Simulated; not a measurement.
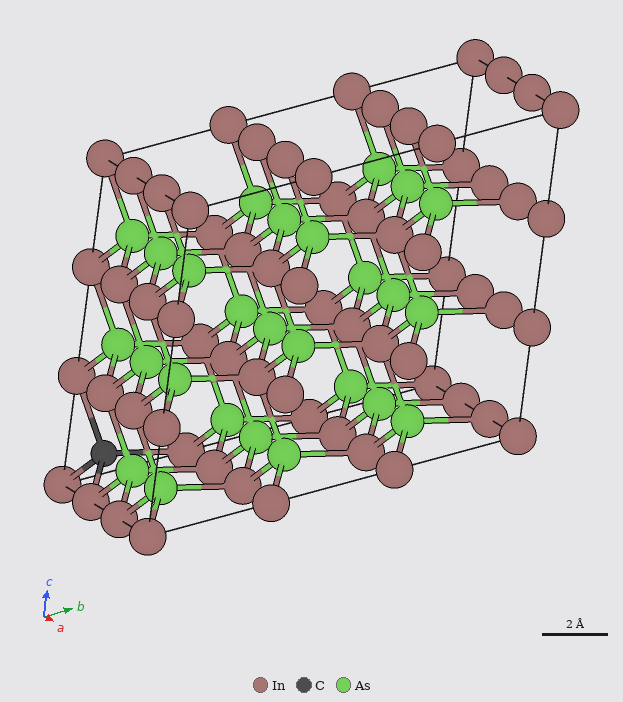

Fig. 1: The structure (ball-and-stick view of the cell of the calculation, seen slightly off an axis). An atom can appear more than once, as a periodic image. Near neighbours in the periodic cell (some may lie outside the picture): In has 3 As at 2.61 Å and 1 C at 2.61 Å; In has 4 As at 2.61 Å; C has 4 In at 2.61 Å; As has 4 In at 2.61 Å.

# Run report: In27As26C (charge −1), field-gradient calculation (part 1 of 3)

System: In27As26C (defect cell, 54 atoms in the cell, total charge −1).
Method: DFT, PBE, plane waves, PAW, no spin polarisation.

The structure derives from an entry of the Crystallography Open Database.

## Input
```yaml
crystal:
  lattice:
    - [0.0, 9.054, 9.054]
    - [9.054, 0.0, 9.054]
    - [9.054, 9.054, 0.0]
  atoms:
    - { symbol: In, position: [0.0, 0.0, 0.0] }
    - { symbol: In, position: [0.0, 0.0, 0.3333333333] }
    - { symbol: In, position: [0.0, 0.0, 0.6666666667] }
    - { symbol: In, position: [0.0, 0.3333333333, 0.0] }
    - { symbol: In, position: [0.0, 0.3333333333, 0.3333333333] }
    - { symbol: In, position: [0.0, 0.3333333333, 0.6666666667] }
    - { symbol: In, position: [0.0, 0.6666666667, 0.0] }
    - { symbol: In, position: [0.0, 0.6666666667, 0.3333333333] }
    - { symbol: In, position: [0.0, 0.6666666667, 0.6666666667] }
    - { symbol: In, position: [0.3333333333, 0.0, 0.0] }
    - { symbol: In, position: [0.3333333333, 0.0, 0.3333333333] }
    - { symbol: In, position: [0.3333333333, 0.0, 0.6666666667] }
    - { symbol: In, position: [0.3333333333, 0.3333333333, 0.0] }
    - { symbol: In, position: [0.3333333333, 0.3333333333, 0.3333333333] }
    - { symbol: In, position: [0.3333333333, 0.3333333333, 0.6666666667] }
    - { symbol: In, position: [0.3333333333, 0.6666666667, 0.0] }
    - { symbol: In, position: [0.3333333333, 0.6666666667, 0.3333333333] }
    - { symbol: In, position: [0.3333333333, 0.6666666667, 0.6666666667] }
    - { symbol: In, position: [0.6666666667, 0.0, 0.0] }
    - { symbol: In, position: [0.6666666667, 0.0, 0.3333333333] }
    - { symbol: In, position: [0.6666666667, 0.0, 0.6666666667] }
    - { symbol: In, position: [0.6666666667, 0.3333333333, 0.0] }
    - { symbol: In, position: [0.6666666667, 0.3333333333, 0.3333333333] }
    - { symbol: In, position: [0.6666666667, 0.3333333333, 0.6666666667] }
    - { symbol: In, position: [0.6666666667, 0.6666666667, 0.0] }
    - { symbol: In, position: [0.6666666667, 0.6666666667, 0.3333333333] }
    - { symbol: In, position: [0.6666666667, 0.6666666667, 0.6666666667] }
    - { symbol: C, position: [0.0833333333, 0.0833333333, 0.0833333333] }
    - { symbol: As, position: [0.0833333333, 0.0833333333, 0.4166666667] }
    - { symbol: As, position: [0.0833333333, 0.0833333333, 0.75] }
    - { symbol: As, position: [0.0833333333, 0.4166666667, 0.0833333333] }
    - { symbol: As, position: [0.0833333333, 0.4166666667, 0.4166666667] }
    - { symbol: As, position: [0.0833333333, 0.4166666667, 0.75] }
    - { symbol: As, position: [0.0833333333, 0.75, 0.0833333333] }
    - { symbol: As, position: [0.0833333333, 0.75, 0.4166666667] }
    - { symbol: As, position: [0.0833333333, 0.75, 0.75] }
    - { symbol: As, position: [0.4166666667, 0.0833333333, 0.0833333333] }
    - { symbol: As, position: [0.4166666667, 0.0833333333, 0.4166666667] }
    - { symbol: As, position: [0.4166666667, 0.0833333333, 0.75] }
    - { symbol: As, position: [0.4166666667, 0.4166666667, 0.0833333333] }
    - { symbol: As, position: [0.4166666667, 0.4166666667, 0.4166666667] }
    - { symbol: As, position: [0.4166666667, 0.4166666667, 0.75] }
    - { symbol: As, position: [0.4166666667, 0.75, 0.0833333333] }
    - { symbol: As, position: [0.4166666667, 0.75, 0.4166666667] }
    - { symbol: As, position: [0.4166666667, 0.75, 0.75] }
    - { symbol: As, position: [0.75, 0.0833333333, 0.0833333333] }
    - { symbol: As, position: [0.75, 0.0833333333, 0.4166666667] }
    - { symbol: As, position: [0.75, 0.0833333333, 0.75] }
    - { symbol: As, position: [0.75, 0.4166666667, 0.0833333333] }
    - { symbol: As, position: [0.75, 0.4166666667, 0.4166666667] }
    - { symbol: As, position: [0.75, 0.4166666667, 0.75] }
    - { symbol: As, position: [0.75, 0.75, 0.0833333333] }
    - { symbol: As, position: [0.75, 0.75, 0.4166666667] }
    - { symbol: As, position: [0.75, 0.75, 0.75] }
total_charge: -1
kpoints:
  mp_grid: { grid: [2, 2, 2] }
scf:
  occupations: { method: fermi_dirac, width: 0.01 }
  initial_density: { chi_scale: 0.1 }
hamiltonian:
  xc: pbe
  pseudopotentials: { kind: paw }
output:
  forces: true
  stress: true
  populations: true
  efg:
    quadrupole_moments_barn: { In: 0.772, As: 0.311 }
    contact_densities: true
  write_density: true
  write_potential: true
  elf: true
  volumetric_format: npy
```

Run on 4 threads of INTEL XEON PLATINUM @ 2.30GHz (Emerald Rapids), 24 GiB of memory available, shared host.

Launch command:
```bash
dft run input.yaml --threads 4 --pin off --max-ram 8192MiB --backend cpu --events-out ev --progress --plain --runs-dir out
```

## What the program printed
```
In: output.efg is read without spin–orbit coupling, which moves field gradients at and beside such atoms by some per cent and up to a factor of two; PAW files take it under magnetization.noncollinear and magnetization.spin_orbit
Engine: dft, x86_64-unknown-linux-gnu
Pseudopotentials: kind: paw
Pseudopotential: In, paw, valence charge 13, recommended cutoff 420 eV (normal), In.paw
Pseudopotential: C, paw, valence charge 4, recommended cutoff 420 eV (normal), C.paw
Pseudopotential: As, paw, valence charge 15, recommended cutoff 420 eV (normal), As.paw
Functional definition: PBE
  parameter kappa = 0.804
  parameter beta = 0.06672455060314922
  exchange = pbe_x(kappa = kappa, mu = beta*pi^2/3)
  correlation = pbe_c(beta = beta)
Crystal: 54 atoms, lattice volume = 1484.402 Å³
Basis set: ecut = 420 eV, 29003 PW (Γ), exchange–correlation on 180×180×180 points (8 copies of the dense FFT grid, shifted against one another)
Bands: 448, of which v1, the nominal top of the filled ones, is band 373 counted from 1 (372 counted from 0)
Symmetry: 24 space group operations
Space group: F-43m (ITA 216), of the structure as read, at distance tolerance 1.1e-4 Å
k-points: 3 of 8
Non-local potential: In, projectors of the file, l = 0: 2, l = 1: 2, l = 2: 2, l = 3: 2
Non-local potential: C, projectors of the file, l = 0: 2, l = 1: 2, l = 2: 1
Non-local potential: As, projectors of the file, l = 0: 2, l = 1: 2, l = 2: 3, l = 3: 1
PAW form: soft (Blöchl's): semilocal exchange-correlation on the pseudo side does not see the compensation charge
PAW one-centre angular grid: In, 590 points (default); XC on 64 Gauss nodes
PAW one-centre angular grid: C, 110 points (default); XC on 64 Gauss nodes
PAW one-centre angular grid: As, 590 points (default); XC on 64 Gauss nodes
Initial density: superposition of atomic densities (chi_scale 0.1, normalization cell, long waves kept (reshape's long-wave potential 0.02 eV rms))
Initial wavefunctions: pseudopotential atomic-orbital guess
Functional: x = pbe(κ = 0.804, μ = 0.2195149727645171), c = pbe(β = 0.06672455060314922)
SCF iter   1: F=—  HF=-277653.016792 eV  |F-HF|=—  |Δ(HF+E_count)|=         —  Δρ=3.13e-2  dr2=1.64e1  ethr=3.10e-3  ⟨swp⟩=6.0  Hψ=5259  notcnv=0  defer=25
preconditioner: auto → Resta (q_TF=auto, 2.433 Å⁻¹)  ε∞=3.4  [insulator: Δε(μ)=1.039 eV  Ē_g=13.791 eV  σ=0.010 eV  W_gap=0.67  n_scr=338 (ndim 8)  ℏωp=21.2 eV  f_vac=0.007  D(μ)=16.67/eV (n_scr^D=64)  ε∞_Penn≈3.4]
SCF iter   2: F=—  HF=-277651.371424 eV  |F-HF|=—  |Δ(HF+E_count)|=    1.65e0  Δρ=1.80e-2  dr2=5.07e0  ethr=2.20e-3  ⟨swp⟩=2.0  Hψ=1558  notcnv=0  defer=178
SCF iter   3: F=—  HF=-277650.730480 eV  |F-HF|=—  |Δ(HF+E_count)|=   6.41e-1  Δρ=2.15e-3  dr2=1.14e-1  ethr=6.80e-4  ⟨swp⟩=3.7  Hψ=1939  notcnv=0  defer=199
SCF iter   4: F=—  HF=-277650.778630 eV  |F-HF|=—  |Δ(HF+E_count)|=   4.81e-2  Δρ=7.71e-4  dr2=1.61e-2  ethr=1.53e-5  ⟨swp⟩=2.7  Hψ=2568  notcnv=0  defer=199
SCF iter   5: F=—  HF=-277650.781643 eV  |F-HF|=—  |Δ(HF+E_count)|=   3.01e-3  Δρ=3.53e-4  dr2=2.76e-3  ethr=2.15e-6  ⟨swp⟩=2.7  Hψ=2292  notcnv=0  defer=199
SCF iter   6: F=—  HF=-277650.786077 eV  |F-HF|=—  |Δ(HF+E_count)|=   4.43e-3  Δρ=1.24e-4  dr2=2.68e-4  ethr=3.70e-7  ⟨swp⟩=2.0  Hψ=2290  notcnv=0  defer=199
SCF iter   7: F=—  HF=-277650.786458 eV  |F-HF|=—  |Δ(HF+E_count)|=   3.81e-4  Δρ=2.60e-5  dr2=1.02e-5  ethr=3.60e-8  ⟨swp⟩=2.0  Hψ=2265  notcnv=0  defer=199
SCF iter   8: F=—  HF=-277650.787155 eV  |F-HF|=—  |Δ(HF+E_count)|=   6.98e-4  Δρ=6.24e-6  dr2=7.44e-7  ethr=1.37e-9  ⟨swp⟩=2.0  Hψ=1942  notcnv=0  defer=199
SCF iter   9: F=-277650.787157 eV  HF=-277650.787157 eV  |F-HF|=2.05e-8  |Δ(HF+E_count)|=   1.57e-6  Δρ=1.72e-6  dr2=6.87e-8  ethr=1.34e-11  ⟨swp⟩=18.0  Hψ=11092  notcnv=0
SCF 1 converged in 9 iterations: F = -277650.787157 eV  dr2 = 6.87e-8
  greatest PAW one-centre occupation: 0.999 electrons in one spin orbital (limit 2), on the As atom at site 48 (counted from 0), in its partial waves of l = 2
```

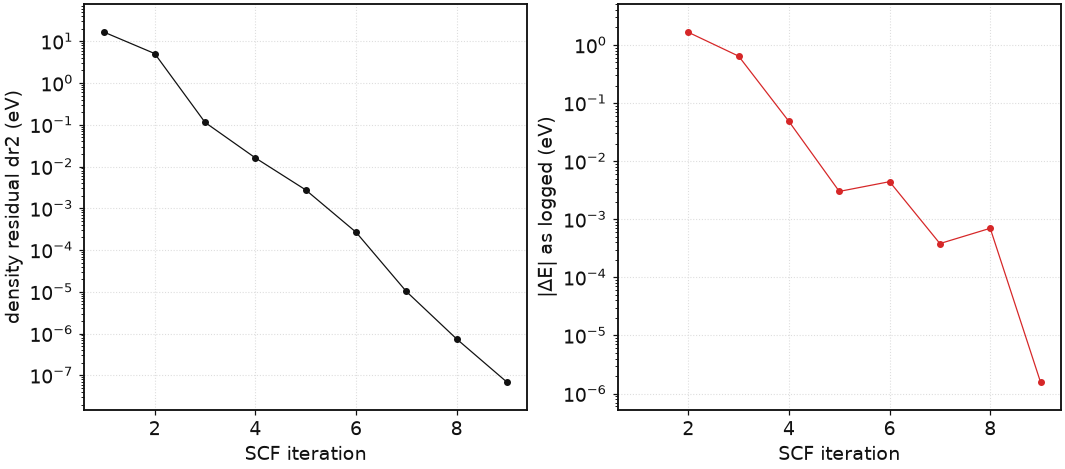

Fig. 2: Convergence of the self-consistent field: density residual dr2 and size of the energy change against the SCF iteration. The residual falls at every step.

```
SCF converged after 9 iterations
Free energy (F): -277650.787157 eV
Harris-Foulkes:  -277650.787157 eV  (|F-HF|=2.05e-8)
Internal energy: -277650.782383 eV  (E = F + TS)
E sigma→0 (E₀):  -277650.784770 eV
Entropy (-TS):   -0.004774 eV (-0.088 meV/atom)
Fermi energy:    8.035506 eV
--- Per-component energies (eV) ---
  E_band       = -8193.343566
  E_kinetic    = 9359.910026
  E_local      = -87308.796718  (includes V_loc(G=0)·N_el)
  E_nonlocal   = -7490.309788
  E_hartree    = 42124.968787
  E_xc         = -7932.050409
  E_vxc        = -4817.187888  (∫ρ·V_xc dr)
  E_paw        = -160011.651023  (= ΣΔE_a)
  E_vpaw       = -2186.919139  (= ΣTr[D̂ρ^β])
  E_aug_tail   = 0.000936  (compensation charges beyond the density's cutoff)
  E_ewald      = -66392.854194
  E_smearing   = -0.004774  (= −TS)
  E_closure    = 0.000000  (closes the sum)
  E_deformation_potential = -13.524952  (in the stress; not in F)
  Σ components = -277650.787157   (vs F -277650.787157, Δ=0.00e0)
--- Forces (eV/Å), atoms counted from 1 ---
  atom   1  In     1.39290615     1.39290615     1.39290615
  atom   2  In    -1.39290615    -1.39290615     1.39290615
  atom   3  In     0.00000000    -0.00000000     0.13179673
  atom   4  In    -1.39290615     1.39290615    -1.39290615
  atom   5  In    -0.07497927     0.02384868     0.02384868
  atom   6  In    -0.02384868     0.07497927     0.02384868
  atom   7  In     0.00000000     0.13179673     0.00000000
  atom   8  In    -0.02384868     0.02384868     0.07497927
  atom   9  In    -0.13179673    -0.00000000     0.00000000
  atom  10  In     1.39290615    -1.39290615    -1.39290615
  atom  11  In     0.02384868    -0.07497927     0.02384868
  atom  12  In     0.07497927    -0.02384868     0.02384868
  atom  13  In     0.02384868     0.02384868    -0.07497927
  atom  14  In     0.00000000    -0.00000000     0.00000000
  atom  15  In    -0.02384868    -0.02384868    -0.07497927
  atom  16  In     0.07497927     0.02384868    -0.02384868
  atom  17  In    -0.02384868    -0.07497927    -0.02384868
  atom  18  In     0.00350514    -0.00350514    -0.00350514
  atom  19  In     0.13179673    -0.00000000     0.00000000
  atom  20  In     0.02384868    -0.02384868     0.07497927
  atom  21  In     0.00000000    -0.13179673     0.00000000
  atom  22  In     0.02384868     0.07497927    -0.02384868
  atom  23  In    -0.07497927    -0.02384868    -0.02384868
  atom  24  In    -0.00350514     0.00350514    -0.00350514
  atom  25  In     0.00000000    -0.00000000    -0.13179673
  atom  26  In    -0.00350514    -0.00350514     0.00350514
  atom  27  In     0.00350514     0.00350514     0.00350514
  atom  28  C     -0.00000000     0.00000000     0.00000000
  atom  29  As     0.04322524     0.04322524    -0.02633656
  atom  30  As    -0.04322524    -0.04322524    -0.02633656
  atom  31  As     0.04322524    -0.02633656     0.04322524
  atom  32  As     0.01564964    -0.01564964    -0.01564964
  atom  33  As     0.02633656    -0.04322524     0.04322524
  atom  34  As    -0.04322524    -0.02633656    -0.04322524
  atom  35  As     0.02633656     0.04322524    -0.04322524
  atom  36  As     0.01311411    -0.01311411    -0.01311411
  atom  37  As    -0.02633656     0.04322524     0.04322524
  atom  38  As    -0.01564964     0.01564964    -0.01564964
  atom  39  As    -0.04322524     0.02633656     0.04322524
  atom  40  As    -0.01564964    -0.01564964     0.01564964
  atom  41  As     0.01564964     0.01564964     0.01564964
  atom  42  As    -0.00000000     0.00000000     0.01492325
  atom  43  As    -0.04322524     0.04322524     0.02633656
  atom  44  As    -0.00000000     0.01492325     0.00000000
  atom  45  As    -0.01492325     0.00000000     0.00000000
  atom  46  As    -0.02633656    -0.04322524    -0.04322524
  atom  47  As     0.04322524     0.02633656    -0.04322524
  atom  48  As    -0.01311411     0.01311411    -0.01311411
  atom  49  As     0.04322524    -0.04322524     0.02633656
  atom  50  As     0.01492325     0.00000000     0.00000000
  atom  51  As    -0.00000000    -0.01492325    -0.00000000
  atom  52  As    -0.01311411    -0.01311411     0.01311411
  atom  53  As    -0.00000000     0.00000000    -0.01492325
  atom  54  As     0.01311411     0.01311411     0.01311411
  max |Σ_I F_I| component: 7.58e-16 eV/Å
--- Stress (GPa, compression-positive) ---
        3.546268      -0.000000      -0.000000
        0.000000       3.546268       0.000000
       -0.000000       0.000000       3.546268
  P = ⅓ Tr σ = 3.5463 GPa (35.463 kbar)
```
